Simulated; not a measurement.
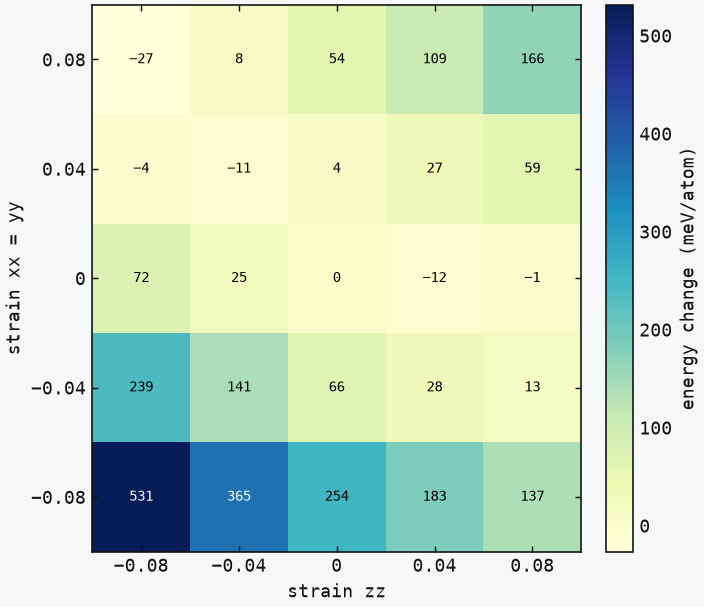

The figure shows the map of the energy change over strain zz and strain xx = yy.

Method: biaxial strain in the xy plane and strain along z of a crystal, fractional coordinates fixed, by plane-wave density functional theory with PAW datasets, free energies less that of the undisturbed cell, pressure positive in compression. Level: r2SCAN, no spin polarisation.

### For which of these solids was it computed?
A. ZrH, P4_2/mmc (No. 131), 13.0 Å³/atom
B. Sb, P6_3/mmc (No. 194), 26.2 Å³/atom
C. NbRu, P4/mmm (No. 123), 15.2 Å³/atom
D. TiH₂, I4/mmm (No. 139), 7.3 Å³/atom

B, Sb: energy change from −27 meV/atom to 531 meV/atom. The others give: NbRu, energy change from −5 meV/atom to 1217 meV/atom; ZrH, energy change from 0 meV/atom to 375 meV/atom; TiH₂, energy change from 0 meV/atom to 203 meV/atom.

For NbRu, limits of the calculation: reference crystal is not relaxed.

For Sb, limits of the calculation: reference crystal is not relaxed.

For TiH₂, limits of the calculation: reference crystal is not relaxed.

For ZrH, limits of the calculation: reference crystal is not relaxed.

Run times: 100 of the runs behind this (r2SCAN single point; inputs of 2 to 4 atoms) took 7.8 to 40 s of wall time each (median 16 s), on one thread of various AMD EPYC and Arm Neoverse processors. The hosts were shared, and the program was a development build.
